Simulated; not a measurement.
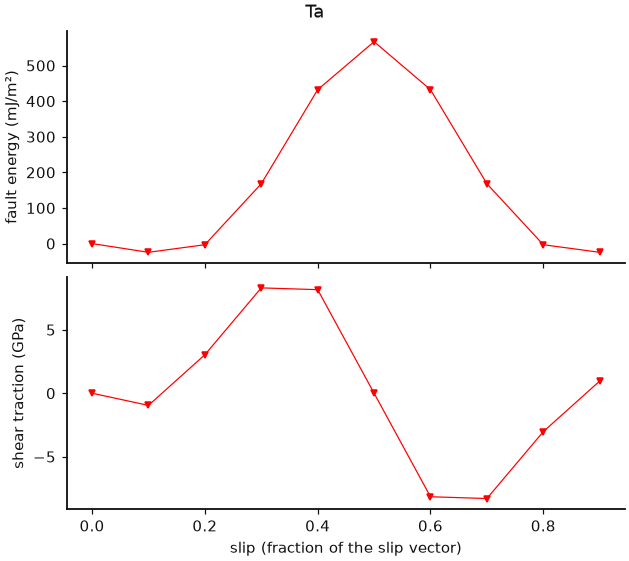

The picture above shows the fault energy and shear traction against slip for Ta, space group Fm-3m (No. 225).

Cell as given: a = 2.953 Å, b = 2.953 Å, c = 14.465 Å, α = 90.00°, β = 90.00°, γ = 60.00°; 6 atoms.

Computed with an electronic-structure code: rigid slide of a crystal across a plane by tilting cell vector c, one fault a cell, unrelaxed, by plane-wave density functional theory with PAW datasets, free energies less that of the undisturbed cell; scalar-relativistic. Level: PBEsol, no spin polarisation.

wave cutoff 420 eV; k mesh 23×23×4; occupations Gaussian; smearing width 0.15 eV; k shift (0, 0, 0) (mesh steps); start relaxed; height of the cut 0 (fraction of cell vector c); slip vector (1, 0) (multiples of cell vectors a and b).

The points at slip 0.6, 0.7, 0.8 and 0.9 follow from computed ones by symmetry.

Tabulate the plotted points.

```csv
slip (fraction of the slip vector),fault energy (mJ/m²),shear traction (GPa)
0.0,0.0,0.00
0.1,-24.5,-0.96
0.2,-3.2,3.03
0.3,168.0,8.30
0.4,432.1,8.16
0.5,567.0,0.00
0.6,432.1,-8.16
0.7,168.0,-8.30
0.8,-3.2,-3.03
0.9,-24.5,0.96
```

Timing: 6 of the runs behind this (PBEsol single point; inputs of 6 atoms) took 8.6 to 43 s of wall time each (median 33 s), on 2 threads of AMD EPYC 9R45 (Zen 5). Launch command: `dft run input.yaml --threads 2 --pin off --max-ram 5120MiB --backend cpu --events-out ev --progress --plain --runs-dir out`. The hosts were shared, so the times are rough. The program was a development build.
